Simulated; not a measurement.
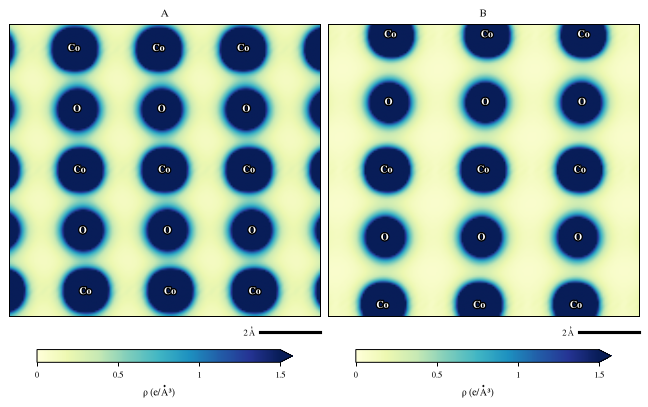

CoO. The valence charge density (pseudo) of two cells that differ in size and shape, on the (101̄) plane of each (indices in the axes of the calculation cell), at one length scale and on one colour scale; one has 8.1 and the other 11.2 Å³ an atom.

The calculation used DFT PBEsol, scalar-relativistic, plane waves, PAW.

Core electrons are frozen (PAW), and the valence fields are smoothed inside the atomic spheres.

The larger cell:

```
CELL_PARAMETERS angstrom
1.56569 0.90395 2.63512
-1.56569 0.90395 2.63512
0.00000 -1.80790 2.63512
ATOMIC_POSITIONS crystal
Co 0.00000 0.00000 0.00000
O 0.50000 0.50000 0.50000
```

The smaller cell: a = 2.797 Å, b = 2.797 Å, c = 2.797 Å, α = 62.22°, β = 62.22°, γ = 62.22°.

Which is the denser cell? Describe the effect of the change.

Panel A is the smaller cell, by 27 % in volume. From the larger cell to the smaller, the shortest Co–O contact goes from 2.24 to 2.01 Å, and the density at its midpoint from 0.33 to 0.55 e/Å³; the pressure goes from −27 to 21 GPa; the largest moment (Co) goes from 2.6 to 1.9 μB.

Of two timed runs behind this (PBEsol single point; inputs of 2 atoms), the shorter took 18 s of wall time and the longer 28 s, on one thread of Intel Xeon 6975P-C (Granite Rapids). The hosts were shared, and the program was a development build.
